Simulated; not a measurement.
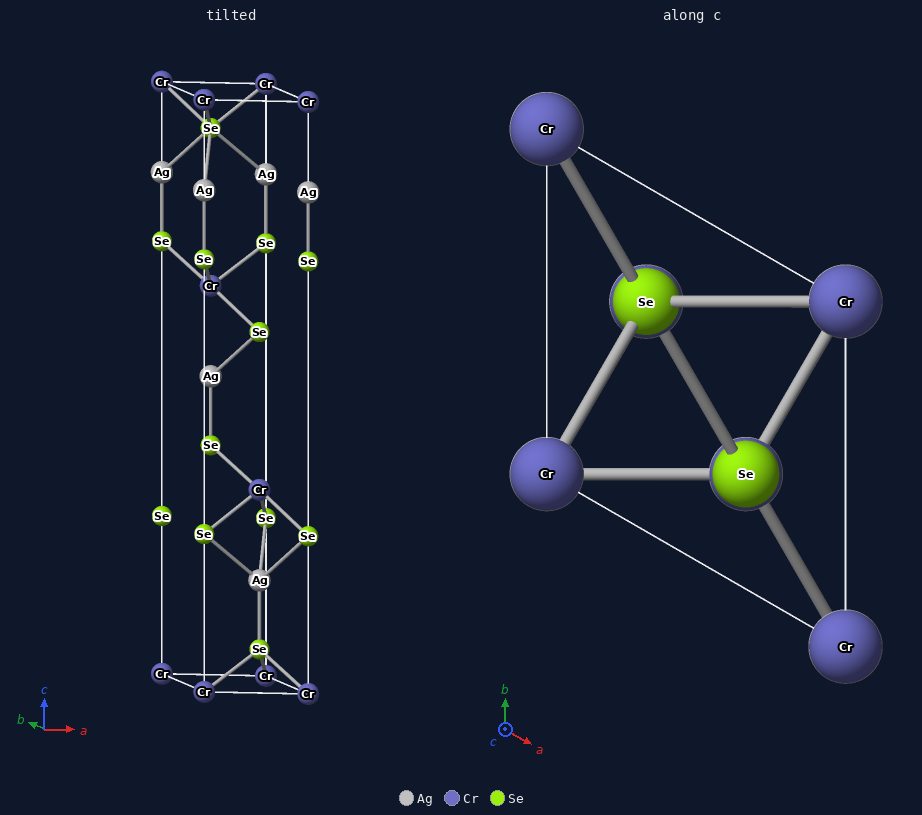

Drawn in the ball-and-stick manner and seen slightly off an axis and along the c axis. The edges of the conventional unit cell are marked.

### What composition does the cell have?

CrAgSe2. The cell holds 3 Cr, 3 Ag, 6 Se, counting shared atoms by their share.

### Space group?

R3m (No. 160), with Ag on 3a, Cr on 3a, Se on 3a and Se on 3a.

### What does the coordination shell of Ag look like?

Each Ag has four Se.

### How do the bonded atoms link up through the crystal?

The bonds build a three-dimensional framework.

About the cell: it is a measured structure from the Crystallography Open Database, scaled to 96.0 % of the listed volume, and it is unrelaxed. The program was used for an electronic-structure calculation on it.

Cost: the run behind this (4 atoms in its input) needed 2.1 min (wall time) on 2 threads (processor not recorded). The program was a development build.
